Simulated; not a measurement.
# Energy of Ti along a strain of the cell

System: Ti (2 atoms in the cell).
Method: DFT r2SCAN, scalar-relativistic, plane waves, PAW, no spin polarisation.

The 7 runs differ only in the geometry, by a strain of the cell at fixed fractional positions. Against run 4, the strain is εzz = η. The structure derives from an entry of the Crystallography Open Database.

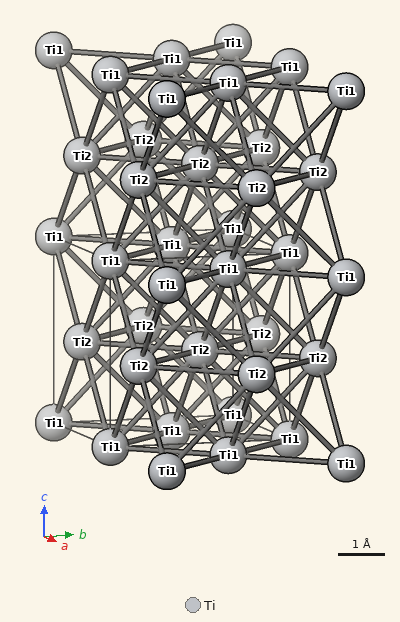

Figure 1. The structure of run 4 (ball-and-stick view of the cell 2 times as large as that of the calculation, set on its symmetry axes, repeated 2 × 1 × 2, seen slightly off an axis; atoms are numbered from 1 in the order of the input). An atom can appear more than once, as a periodic image.

### Input of run 4
```yaml
crystal:
  lattice:
    - [2.0551516152, 2.0551516152, 0.0]
    - [-2.0551516152, 2.0551516152, 0.0]
    - [0.0, 0.0, 4.1103032304]
  atoms:
    - { symbol: Ti, position: [0.0, 0.0, 0.0] }
    - { symbol: Ti, position: [0.5, 0.5, 0.5] }
basis:
  ecutwfc: 500
kpoints:
  mp_grid: { grid: [18, 18, 12] }
hamiltonian:
  xc: r2scan
scf:
  occupations: { method: gaussian, width: 0.1 }
output:
  forces: true
  stress: true
  eigenvalues: true
```

Command:
```bash
dft run input.yaml --threads 1 --pin off --max-ram 2560MiB --backend cpu --events-out ev --progress --plain --runs-dir out
```

Run 5 differs from it as follows:
```diff
-    - [0.0, 0.0, 4.1103032304]
+    - [0.0, 0.0, 4.192509295]
```

### Results, with one run withheld

```csv
run,strain parameter η (%),"free energy per atom, from the lowest run given (meV)",pressure (GPa)
1,−6.0000,28.36,7.57
2,−4.0000,12.49,4.85
3,−2.0000,3.18,2.34
4,0.0000,0.00,0.01
5,2.0000,?,?
6,4.0000,11.25,−4.12
7,6.0000,24.72,−5.96
```

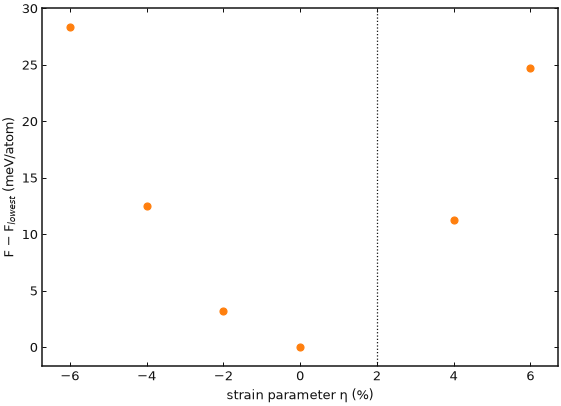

Figure 2. Free energy per atom of the runs given; the dotted line marks run 5.

Fit the runs given and predict run 5.

A cubic polynomial in the coordinate, fitted to the 6 runs given, misses them by at most 0.06 meV per atom. With x = η + 0.3333, it reads F = 0.15926 − 0.53525 x + 0.74315 x² − 0.0072373 x³ (meV per atom). At run 5 it gives 2.86 meV per atom, and the run itself gives 2.89. The fit has its minimum at η = 0.0287 %.

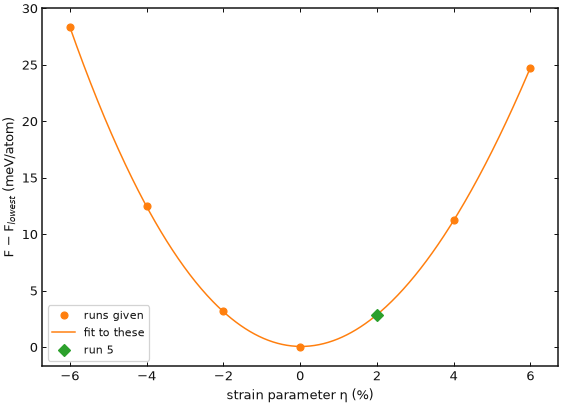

Figure 3. The fit and the withheld run.

### Output, shortened to warnings, some set-up lines, iterations and results (run 5)
```
Basis set: ecut = 500 eV, 919 PW (Γ), exchange–correlation on 96×96×128 points (64 copies of the dense FFT grid, shifted against one another)
Symmetry: 32 space group operations
k-points: 385 of 3888
Initial density: superposition of atomic densities (neutral atoms: chi_scale 0, normalization atom), corrected by the library's trained network
[...]
SCF iter   1: F=—  HF=-5008.570382 eV  |F-HF|=—  |Δ(HF+E_count)|=         —  Δρ=1.63e-2  dr2=8.87e-2  dr2_τ=1.52e-2  ethr=1.77e-3  ⟨swp⟩=3.7  Hψ=26019  notcnv=0
SCF iter   2: F=—  HF=-5008.598938 eV  |F-HF|=—  |Δ(HF+E_count)|=   2.86e-2  Δρ=4.93e-3  dr2=8.86e-3  dr2_τ=8.43e-4  ethr=3.70e-4  ⟨swp⟩=2.5  Hψ=13992  notcnv=0  defer=23
SCF iter   3: F=—  HF=-5008.598777 eV  |F-HF|=—  |Δ(HF+E_count)|=   1.61e-4  Δρ=1.39e-3  dr2=2.78e-4  dr2_τ=1.07e-4  ethr=3.69e-5  ⟨swp⟩=2.9  Hψ=11915  notcnv=0  defer=23
SCF iter   4: F=—  HF=-5008.599300 eV  |F-HF|=—  |Δ(HF+E_count)|=   5.23e-4  Δρ=3.49e-4  dr2=1.74e-5  dr2_τ=3.10e-6  ethr=1.16e-6  ⟨swp⟩=2.0  Hψ=10029  notcnv=0  defer=23
SCF iter   5: F=—  HF=-5008.599333 eV  |F-HF|=—  |Δ(HF+E_count)|=   3.37e-5  Δρ=1.48e-5  dr2=2.63e-8  dr2_τ=9.62e-9  ethr=7.26e-8  ⟨swp⟩=2.0  Hψ=10641  notcnv=0  defer=23
SCF iter   6: F=-5008.599333 eV  HF=-5008.599333 eV  |F-HF|=2.14e-9  |Δ(HF+E_count)|=   5.40e-9  Δρ=3.39e-6  dr2=3.59e-9  dr2_τ=1.53e-10  ethr=1.10e-10  ⟨swp⟩=1.9  Hψ=19257  …
SCF 1 converged in 6 iterations: F = -5008.599333 eV  dr2 = 3.59e-9
SCF converged after 6 iterations
Free energy (F): -5008.599333 eV
Harris-Foulkes:  -5008.599333 eV  (|F-HF|=2.14e-9)
Internal energy: -5008.583627 eV  (E = F + TS)
E sigma→0 (E₀):  -5008.591480 eV
Entropy (-TS):   -0.015706 eV (-7.853 meV/atom)
Fermi energy:    12.938206 eV
--- Per-component energies (eV) ---
  E_band       = -348.961307
  E_kinetic    = 543.787356
  E_local      = -1639.500442  (includes V_loc(G=0)·N_el)
  E_nonlocal   = 14.502693
  E_hartree    = 669.316053
  E_xc         = -185.239386
  E_vxc        = -264.826247  (∫ρ·V_xc dr)
  E_paw        = -2113.223514  (= ΣΔE_a)
  E_vpaw       = -359.827706  (= ΣTr[D̂ρ^β])
  E_aug_tail   = 0.000176  (compensation charges beyond the density's cutoff)
  E_vtau       = 18.267736  (kinetic-family band-sum trace: ∫τ·v_τ [+ j·A + Jᵃ·Aᵃ] dr)
  E_ewald      = -2297.719647
  E_core_change = -0.506914  (= ΣΔE_core)
  E_smearing   = -0.015706  (= −TS)
  E_closure    = -0.000000  (closes the sum)
  Σ components = -5008.599333   (vs F -5008.599333, Δ=0.00e0)
--- Forces (eV/Å), atoms counted from 1 ---
  atom   1  Ti    -0.00000000     0.00000000     0.00000000
  atom   2  Ti     0.00000000     0.00000000    -0.00000000
  max |Σ_I F_I| component: 2.02e-29 eV/Å
--- Stress (GPa, compression-positive) ---
       -1.880443      -0.000000       0.000000
        0.000000      -1.880443       0.000000
        0.000000       0.000000      -2.643409
  P = ⅓ Tr σ = -2.1348 GPa (-21.348 kbar)
```

Run times: 7 timed runs behind this (r2SCAN single point; inputs of 2 atoms) needed 11 to 59 s of wall time each (median 45 s), on one thread of AMD EPYC (Zen 3) or Intel Xeon 6975P-C (Granite Rapids). The hosts were shared, and the program was a development build.
